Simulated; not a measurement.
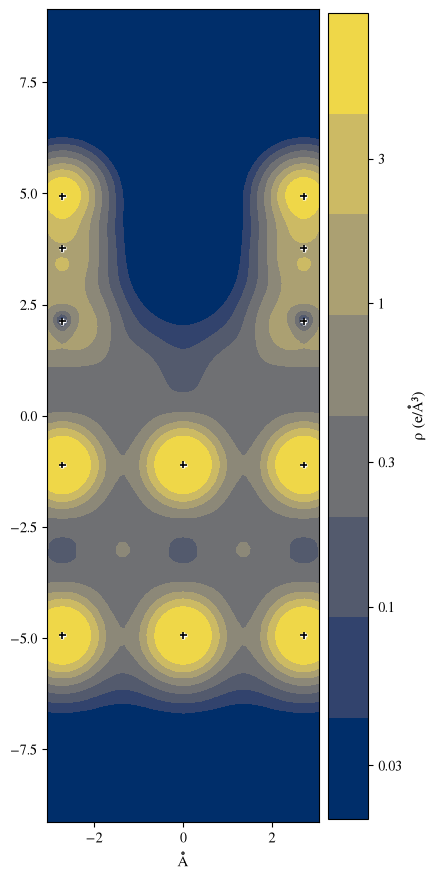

The valence electron density on a plane through atoms (crosses mark nuclei in the plane).

Method: DFT PBE+D3(BJ), scalar-relativistic, plane waves, PAW.

Candidates:
A. Ir (slab), a = 5.43 Å, b = 5.43 Å, c = 26.31 Å, α = 90.00°, β = 90.00°, γ = 90.00°. Not relaxed (largest force component 1.3 eV/Å); computed without spin polarisation.
B. Ga12P12H6C5 (slab), a = 7.70 Å, b = 7.70 Å, c = 26.91 Å, α = 90.00°, β = 90.00°, γ = 120.00°. Not relaxed (largest force component 0.6 eV/Å).
C. Ir16CSO (slab), a = 5.43 Å, b = 5.43 Å, c = 26.61 Å, α = 90.00°, β = 90.00°, γ = 90.00°. Relaxed with some atoms held in place (force components of up to 0.8 eV/Å remain on those); computed without spin polarisation.

Question: Which system is this?

Answer: Candidate C: Ir16CSO on the (010) plane of the calculation cell, a cut from vacuum to vacuum, which holds Ir, O, C and S. C–O (1.17 Å): ρ is about 3.6 e/Å³ halfway. C–S (1.63 Å): ρ is about 1.6 e/Å³ halfway.

Wall time of the runs: PBE+D3(BJ) single point (2 runs, 16 to 35 atoms), 63 to 66 s each; PBE+D3(BJ) relaxation (19 atoms), 6.8 min. They ran on 4 threads of Arm Neoverse N1 or Arm Neoverse V1. This isn't a like-for-like benchmark. The hosts were shared with other jobs. The program was a development build.
